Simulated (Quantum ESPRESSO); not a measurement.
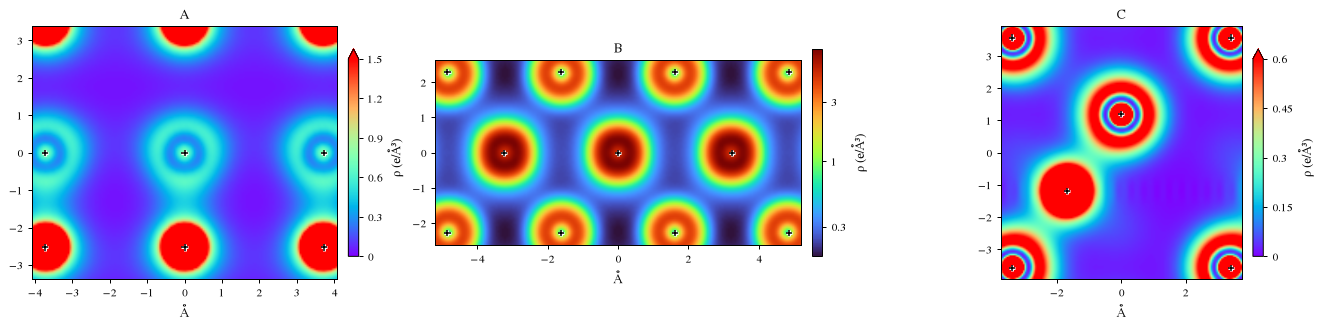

The valence pseudo-density of 3 systems, each on a plane through atoms (crosses mark nuclei in the plane).

Level of theory: Kohn-Sham DFT of a periodic cell, PBE, SSSP 1.3 efficiency PBE in Quantum ESPRESSO 7.5.

System 1: HfRu, the (101̄) plane of the conventional cell. Space group Pm-3m; computed pressure about 2 GPa in this cell.

System 2: GeI₂, the (110) plane of the conventional cell. Space group P-3m1; not relaxed (largest force 0.5 eV/Å); computed pressure about 4 GPa in this cell.

```xyz
3
Lattice="4.1300 0.0000 0.0000 -2.0650 3.5767 0.0000 0.0000 0.0000 6.7900" Properties=species:S:1:pos:R:3 pbc="T T T"
I     2.0650    1.1922    5.0925
I     0.0000    2.3845    1.6975
Ge    0.0000    0.0000    0.0000
```

System 3: GeAs, the (010) plane of the conventional cell. Space group I4mm; a cell that goes back to a database of computed crystals (as listed there, or changed since), not necessarily the ambient phase.

```xyz
4
Lattice="3.7332 0.0000 0.0000 0.0000 3.7332 0.0000 0.0000 0.0000 6.0581" Properties=species:S:1:pos:R:3 pbc="T T T"
As    0.0000    0.0000    2.5199
As    1.8666    1.8666    5.5489
Ge    0.0000    0.0000    6.0463
Ge    1.8666    1.8666    3.0172
```

Match each panel to its system.

Answer. Panel A is system 3, GeAs: the plane holds As and Ge. Ge–As (2.53 Å): ρ is about 0.47 e/Å³ halfway. Panel B is system 1, HfRu: the plane holds Hf and Ru. Hf–Ru (2.80 Å): the density is about 0.31 e/Å³ at the midpoint. Panel C is system 2, GeI₂: the plane holds I and Ge. Ge–I (2.93 Å): ρ at the midpoint is about 0.29 e/Å³.

Timing: 3 timed runs behind this (PBE single point; inputs of 2 to 3 atoms) took 16 to 80 s of wall time each, on one thread of Arm Neoverse V1 or Intel Xeon Platinum 8375C (Ice Lake). The hosts were shared, so the times are rough.
